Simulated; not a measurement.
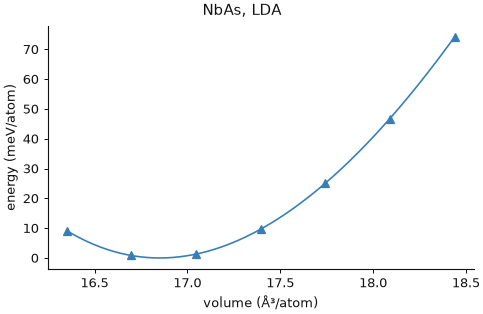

Plotted: energy against volume for NbAs, space group I4_1md (No. 109).

Structure:
```
CELL_PARAMETERS angstrom
-1.72585 1.72585 5.84000
1.72585 -1.72585 5.84000
1.72585 1.72585 -5.84000
ATOMIC_POSITIONS crystal
Nb 0.50000 0.00000 0.50000
Nb 0.75000 0.75000 0.00000
As 0.91600 0.41600 0.50000
As 0.16600 0.16600 0.00000
```

Calculation: plane-wave DFT, no spin polarisation; energies at scaled volumes of the given cell, shape and fractions fixed, counted from the fit's minimum, third-order Birch-Murnaghan fit. Level: LDA.

k mesh 11×11×11; occupations Fermi–Dirac; smearing width 0.05 eV; potentials built-in PAW; wave cutoff 420 eV; density cutoff 1680 eV.

> Give the fitted equation-of-state parameters.

A third-order Birch–Murnaghan fit gives V0 = 16.85 Å³/atom, B0 = 187 GPa and B′ = 4.5.

Caveats: the atomic fractions, and in a volume scan the shape, are frozen while scaling, which makes layered, chain and framework solids too stiff.

Time and hardware: the LDA equation of state behind this (4 atoms in its input) took 3 min of wall time on 2 threads of Intel Xeon at 2.5 GHz (Skylake/Cascade Lake). The host was shared, and the program was a development build.
